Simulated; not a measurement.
Ti3Si

```cif
data_structure
_symmetry_space_group_name_H-M 'P 1'
_symmetry_Int_Tables_number 1
_cell_length_a 6.2887
_cell_length_b 6.2887
_cell_length_c 6.2887
_cell_angle_alpha 90.000
_cell_angle_beta 90.000
_cell_angle_gamma 90.000
_cell_volume 248.71
loop_
_atom_site_label
_atom_site_type_symbol
_atom_site_fract_x
_atom_site_fract_y
_atom_site_fract_z
_atom_site_occupancy
Ti1 Ti 0.00000 0.00000 0.00000 1
Ti2 Ti 0.50000 0.50000 0.00000 1
Ti3 Ti 0.50000 0.00000 0.50000 1
Ti4 Ti 0.00000 0.50000 0.50000 1
Ti5 Ti 0.25000 0.25000 0.25000 1
Ti6 Ti 0.75000 0.75000 0.25000 1
Ti7 Ti 0.75000 0.25000 0.75000 1
Ti8 Ti 0.25000 0.75000 0.75000 1
Ti9 Ti 0.75000 0.25000 0.25000 1
Ti10 Ti 0.25000 0.75000 0.25000 1
Ti11 Ti 0.25000 0.25000 0.75000 1
Ti12 Ti 0.75000 0.75000 0.75000 1
Si1 Si 0.50000 0.00000 0.00000 1
Si2 Si 0.00000 0.50000 0.00000 1
Si3 Si 0.00000 0.00000 0.50000 1
Si4 Si 0.50000 0.50000 0.50000 1
```

Space group Fm-3m; a cell that goes back to a database of computed crystals (as listed there, or changed since), not necessarily the ambient phase; computed pressure about −5 GPa in this cell.

Computed with Kohn-Sham DFT of a periodic cell, PBEsol, built-in PAW.

Core electrons are frozen (PAW), and the valence fields are smoothed inside the atomic spheres.

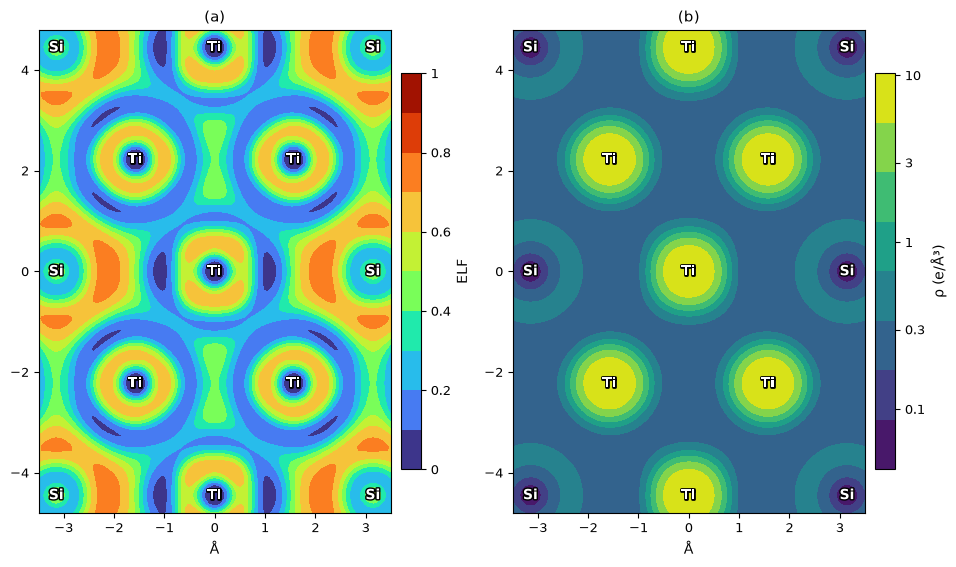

Figure 1. (a) electron localisation function; (b) valence electron density on the (011) plane of the conventional cell.

Interpret the plot.

The plane passes through Ti and Si nuclei.
Ti–Ti (2.72 Å): the density is about 0.23 e/Å³ at the midpoint; the ELF is about 0.20 at the midpoint (no shared electron pair shows on this line).
Ti–Si (2.72 Å): ρ at the midpoint is about 0.25 e/Å³; the ELF peaks at about 0.70 in the valence shell of Si, 1.0 Å from its nucleus, and is about 0.30 at the midpoint.
Ti–Si (3.14 Å): ρ is about 0.2 e/Å³ halfway; the ELF peaks at about 0.75 in the valence shell of Si, 1.0 Å from its nucleus, and is about 0.45 at the midpoint.
Between the atoms the lowest density in this plane is 0.18 e/Å³.
The features right at Ti lie inside the PAW spheres, where the map follows smoothed inner orbitals and isn't to be read closely.

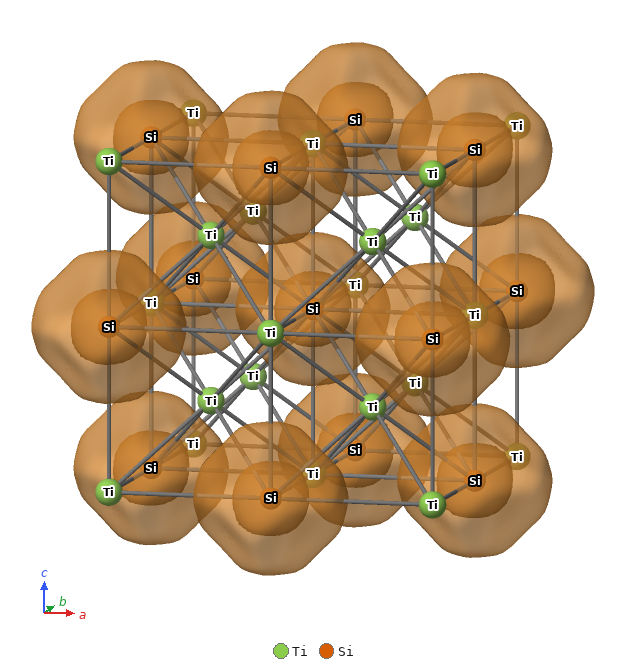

Figure 2. Isosurface of the ELF at 0.6 (orange), seen slightly off an axis. Core shells and regions of very low density are left out. Sticks mark near contacts.

What do the ELF domains correspond to?

At this value the surface marks out four regions wrapped around Si (the valence shell of each), counted in one cell of 16 atoms. Regions shared between cells count once.

Does the calculation give a band gap?

It is gapless in this calculation (a metal or semimetal).

Run time: a run of the PBEsol single point behind this (4 atoms in its input) took 1.7 s (wall time) on one thread of Intel Xeon at 2.3 GHz, with a peak memory of 0.37 GiB. The command was `dft run input.yaml --threads 1 --pin off --max-ram 3584MiB --backend cpu --events-out ev --progress --plain --runs-dir out`. The host was shared with other jobs. The program was a development build.
